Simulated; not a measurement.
System: BiBrO (space group P4/nmm).

How it was computed, with an electronic-structure code: third-order Birch-Murnaghan fit to density functional energies at scaled volumes of the given relaxed cell, shape and atoms relaxed at each volume (as far as symmetry leaves them free); energies count from the fitted minimum; plane waves with PAW datasets, Γ-centred k mesh. All runs: no spin polarisation.

occupations Gaussian; smearing width 0.02 eV.

Settings that differ: r2SCAN: wave cutoff 500 eV, k mesh 6×6×4; PBEsol: wave cutoff 420 eV, k mesh 8×8×4.

Describe the result: the energy above the minimum against volume, with one curve for each functional. The cases: r2SCAN; PBEsol.

The fitted equilibrium volumes, smallest first, are PBEsol 21.09, r2SCAN 21.94 Å³/atom. The fitted bulk moduli, smallest first, are PBEsol 15.3, r2SCAN 16.6 GPa.

r2SCAN:
```tsv
volume (Å³/atom)	energy above the minimum (meV/atom)
19.276	33.2
19.933	16.1
20.590	6.2
21.248	1.3
21.905	0.0
22.562	0.8
23.219	2.7
24.095	5.6
```

PBEsol:
```tsv
volume (Å³/atom)	energy above the minimum (meV/atom)
18.530	32.8
19.162	15.4
19.794	5.8
20.425	1.3
21.057	0.1
21.689	0.6
22.321	2.0
23.163	4.0
```

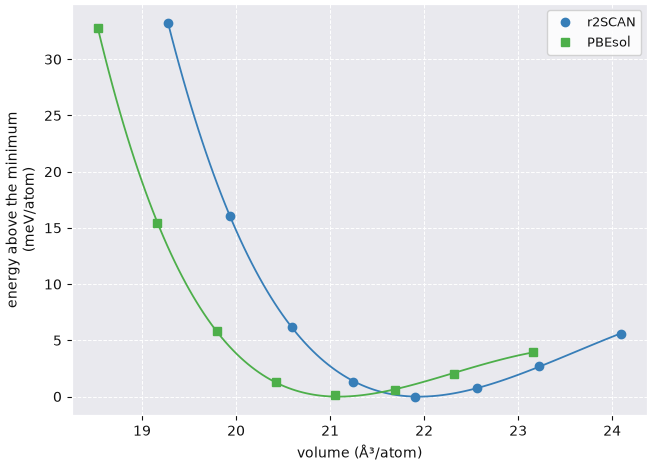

Note: pressure derivative unusual.

Timing: 16 of the runs behind this (inputs of 6 atoms) took 29 to 94 s of wall time each (median 57 s), on 1 to 2 threads of various Arm Neoverse and Intel Xeon processors. For example: PBEsol fixed-volume relaxation (7 runs), 29 to 69 s each on 2 threads; PBEsol cell relaxation, 94 s on 2 threads. Each time covers all that its run computed. The hosts were shared with other jobs. The program was a development build.
